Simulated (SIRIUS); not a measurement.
## TaSe₂: 7 runs along one coordinate

System: TaSe₂ (P-3m1, 3 atoms in the cell).
Method: Kohn-Sham DFT of a periodic cell, PBEsol, dojo-sr-pbesol-0.4.1-standard, no spin polarisation (SIRIUS 7.12.0).

The 7 runs differ only in the geometry, by an even scaling of the cell at fixed fractional positions. The structure derives from a Materials Project entry.

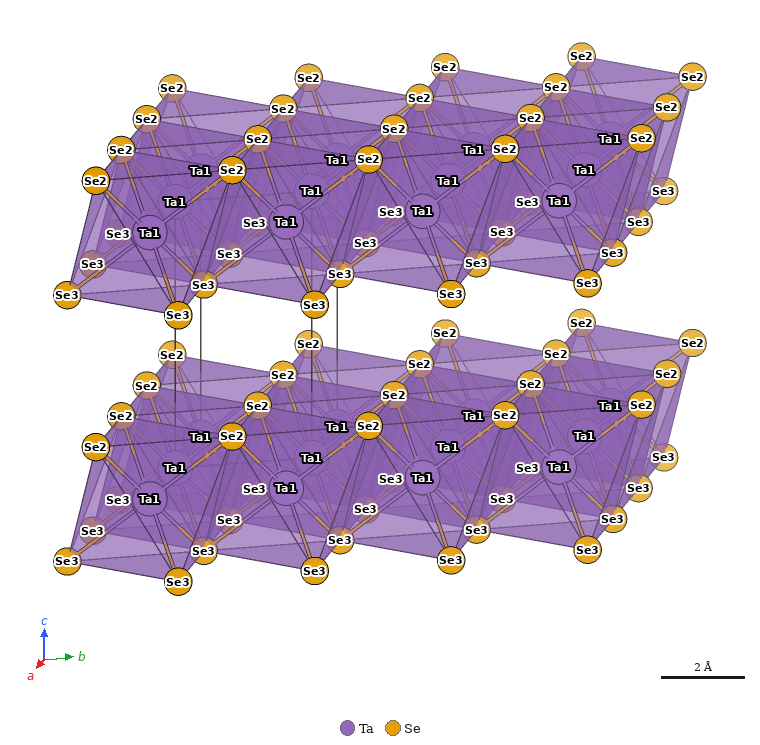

Figure 1. The structure of run 4 (polyhedral view of the cell of the calculation, repeated 2 × 3 × 1, seen slightly off an axis; polyhedra are completed across the faces of the cell; atoms are numbered from 1 in the order of the input). An atom can appear more than once, as a periodic image.

### Input of run 4
```
{
  "control": {
    "processing_unit": "cpu",
    "verbosity": 2,
    "num_bands_to_print": 32,
    "print_forces": true,
    "print_stress": true
  },
  "parameters": {
    "electronic_structure_method": "pseudopotential",
    "xc_functionals": ["XC_GGA_X_PBE_SOL", "XC_GGA_C_PBE_SOL"],
    "gk_cutoff": 9.3,
    "pw_cutoff": 18.6,
    "ngridk": [9, 9, 4],
    "shiftk": [0, 0, 0],
    "smearing": "fermi_dirac",
    "smearing_width": 0.0018374661,
    "num_bands": 32,
    "num_mag_dims": 0,
    "num_dft_iter": 100,
    "energy_tol": 1e-08,
    "density_tol": 1e-06
  },
  "iterative_solver": {
    "type": "davidson",
    "min_tolerance": 1e-10
  },
  "mixer": {
    "type": "anderson",
    "beta": 0.7,
    "max_history": 8
  },
  "settings": {
    "tol_ne": 1e-10,
    "pseudo_grid_cutoff": 6.5
  },
  "unit_cell": {
    "lattice_vectors": [
      [6.632650851519, 0.0, 0.0],
      [-3.316325425854, 5.744044131857, 0.0],
      [0.0, 0.0, 12.471434358895]
    ],
    "atom_coordinate_units": "lattice",
    "atom_types": ["Ta", "Se"],
    "atom_files": {
      "Ta": "Ta.json",
      "Se": "Se.json"
    },
    "atoms": {
      "Ta": [
        [0.0, 0.0, 0.0]
      ],
      "Se": [
        [0.3333333333, 0.6666666667, 0.24660727],
        [0.6666666667, 0.3333333333, 0.75339273]
      ]
    }
  }
}
```

Command:
```bash
upf_to_json Ta.upf
upf_to_json Se.upf
OMP_NUM_THREADS=4 sirius.scf --input=sirius.json --output=out.json --task=0
```

Run 3 differs from it as follows:
```diff
-      [6.632650851519, 0.0, 0.0],
-      [-3.316325425854, 5.744044131857, 0.0],
-      [0.0, 0.0, 12.471434358895]
+      [6.588135074923, 0.0, 0.0],
+      [-3.29406753765, 5.70549233847, 0.0],
+      [0.0, 0.0, 12.387730935189]
```

### Results, with one run withheld

| run | volume per atom (Å³) | free energy per atom, from the lowest run given (meV) | pressure (GPa) |
| --- | --- | --- | --- |
| 1 | 22.061 | 8.79 | 4.27 |
| 2 | 22.531 | 0.00 | 1.76 |
| 3 | 23.000 | ? | ? |
| 4 | 23.469 | 2.71 | −2.55 |
| 5 | 23.939 | 12.88 | −4.38 |
| 6 | 24.408 | 28.13 | −6.02 |
| 7 | 24.878 | 47.97 | −7.50 |

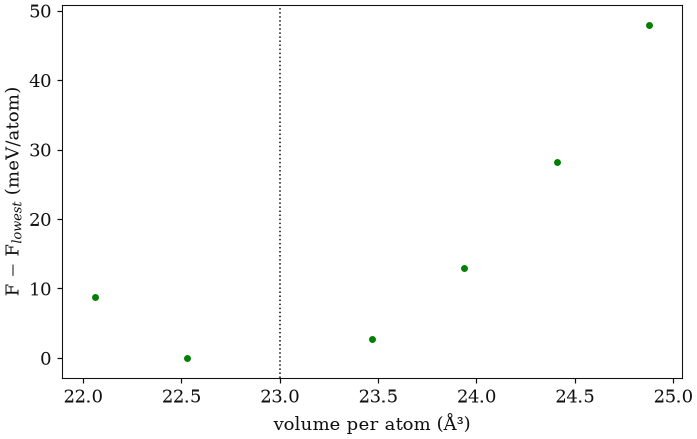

Figure 2. Free energy per atom of the runs given; the dotted line marks run 3.

What should run 3 give?

A cubic polynomial in V^(−2/3) (the Birch–Murnaghan form), fitted to the 6 runs given, misses them by at most 0.01 meV per atom. With x = V^(−2/3) − 0.12184 Å⁻², it reads F = 3.4399 − 4908.7 x + 1.1144e+06 x² + 8.8162e+05 x³ (meV per atom). At run 3 it gives −1.79 meV per atom, and the run itself gives −1.79. The slope of the fit gives a pressure −dF/dV of −0.50 GPa there, and the run prints −0.51 GPa. The fit has its minimum at 22.892 Å³ per atom, where V d²F/dV² gives 107 GPa. Cell shape and fractional positions are held, so this is the stiffness under even scaling; the relaxed bulk modulus wasn't computed and can be far lower in a crystal of layers, chains or molecules like this one.

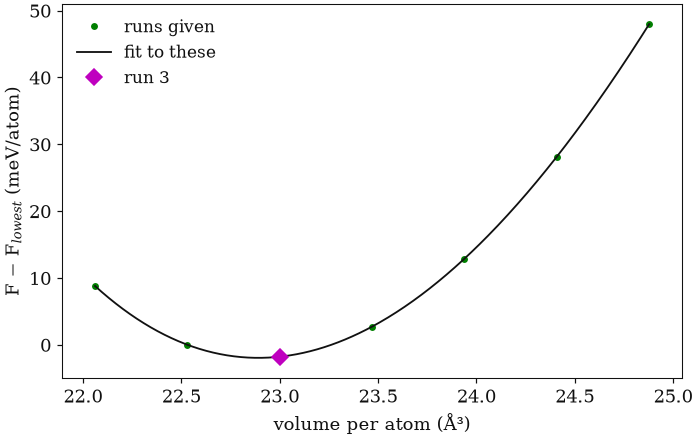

Figure 3. The fit and the withheld run.

### Some lines of the output (run 3)
```
[...]
[find] Free energy (E-TS)             :    -307.38840980 (Ha),    -614.77681960 (Ry)
[find] Efermi                         :       0.41242765
[find] Total energy                   :    -307.38779381 (Ha),    -614.77558761 (Ry)
[find] Free energy (E-TS)             :    -307.38840985 (Ha),    -614.77681970 (Ry)
[find] Efermi                         :       0.41242499
[find] Total energy                   :    -307.38779385 (Ha),    -614.77558770 (Ry)
[find] Free energy (E-TS)             :    -307.38840986 (Ha),    -614.77681973 (Ry)
[find] Efermi                         :       0.41242687
[find] Total energy                   :    -307.38779387 (Ha),    -614.77558774 (Ry)
[find] Free energy (E-TS)             :    -307.38840987 (Ha),    -614.77681973 (Ry)
[find] Efermi                         :       0.41242766
[find] Total energy                   :    -307.38779387 (Ha),    -614.77558775 (Ry)
[find] Free energy (E-TS)             :    -307.38840987 (Ha),    -614.77681974 (Ry)
[find] Efermi                         :       0.41242784
```

Notes: Spin–orbit coupling is left out, which matters for Ta.

Cost: 7 timed runs behind this (PBEsol single point; inputs of 3 atoms) took 67 to 91 s of wall time each (median 77 s), on 4 threads of Intel Xeon 6975P-C (Granite Rapids). The hosts were shared with other jobs.
